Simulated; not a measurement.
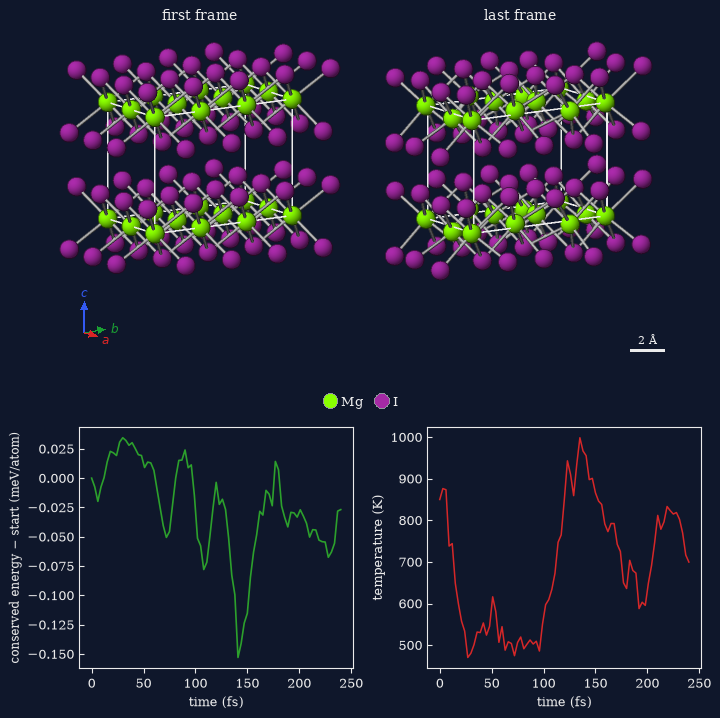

A Born-Oppenheimer molecular dynamics run of an 18-atom cell of MgI2 (set up in P-3m1), 240 fs long. The picture is a ball-and-stick view of the simulation cell, seen slightly off an axis. Bonds to atoms that aren't drawn are left out.

Theory: DFT LDA, scalar-relativistic, plane waves, PAW. Set-up: plane-wave cutoff 420 eV; k-point mesh 1 × 1 × 1; Fermi-Dirac smearing 0.05 eV; low-accuracy preset; Langevin thermostat and barostat (NPT); set temperature 900 K; time step 3 fs; friction 0.005 per fs; target pressure 1 GPa.

### Is this trajectory numerically sound?

The conserved quantity stays between −0.15 and 0.034 meV per atom of its start. A straight-line fit has a slope that amounts to −0.072 meV per atom over 240 fs (under 0.1 % of the mean kinetic energy), and the ripple about it is 0.2 % of the kinetic energy's fluctuation. With a drift under 2 % and a ripple under 7 %, the integration is accurate. Over the second half the temperature averages 787 K (spread ±105 K). The potential energy still changes at the end, so equilibrium isn't shown. The potential energy in the second half lies on average 77.1 meV per atom above the first frame. The mean pressure there is 1.6 GPa. The volume ends −8.3 % from the start.

Limits of the set-up: the program's low-accuracy preset was used.

The run took 12 min on 2 threads of Intel(R) Xeon(R) Processor @ 2.50GHz (Skylake/Cascade Lake) (shared host), peak memory 0.67 GiB.
